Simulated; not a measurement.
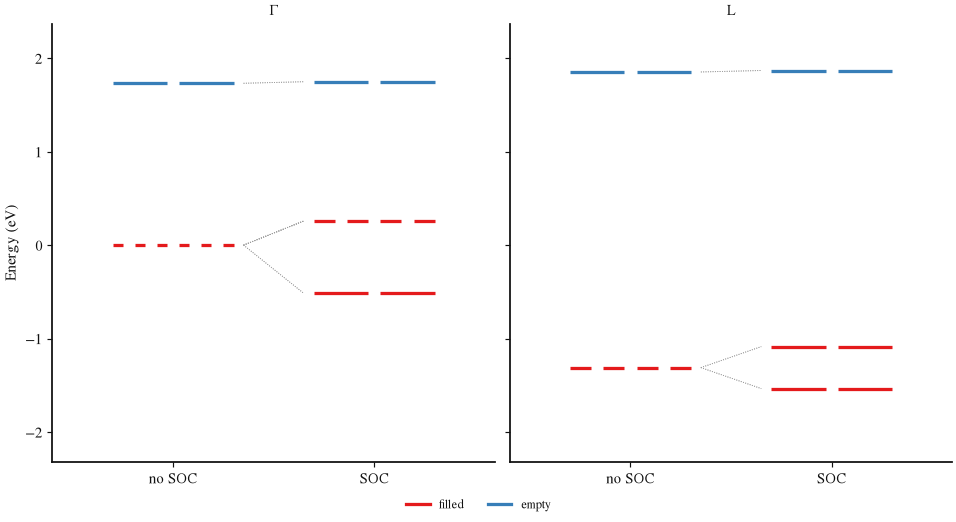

Levels at Γ and L, each bar one state with spin counted. Zero is the valence top without spin-orbit coupling, and the two sets are aligned on the mean of the six top valence states at Γ.

System: zincblende GaSb, space group F-43m, 2 atoms in the primitive cell; cubic a = 6.118 Å. Run without spin-orbit coupling: r2SCAN0, built-in PAW, 4×4×4 k mesh, 500 eV cutoff, Fermi-Dirac smearing of 0.05 eV. Run with it: r2SCAN0, built-in PAW, 4×4×4 k mesh, 500 eV cutoff, Fermi-Dirac smearing of 0.05 eV. Neither carries moments.

**How does spin-orbit coupling split the valence top at Γ?**

The threefold valence top at Γ (six states with spin) splits into a fourfold level on top and a twofold one 0.78 eV below it, the split-off level.

**What happens to the direct gaps?**

The vertical gap goes from 1.73 to 1.49 eV at Γ and from 3.16 to 2.96 eV at L. A third of the splitting is 0.26 eV, which accounts for the change at Γ: the fourfold level rises by about that much.

**And the smallest gap over all k points computed?**

It narrows from 1.73 eV (valence top at Γ, conduction bottom at Γ) to 1.49 eV.

The k mesh is coarse, so the values aren't converged, least of all with exact exchange. The PAW data sets were made with another functional.

Wall time of the runs with 2 atoms in the input: r2SCAN0 single point with spin-orbit coupling, 97 s on 2 threads of Intel Xeon at 2.6 GHz (Ice Lake); r2SCAN0 band structure, 4 min on 2 threads of Intel Xeon at 2.7 GHz. The times give a sense of scale, and aren't a controlled comparison. The hosts were shared, and the program was a development build.
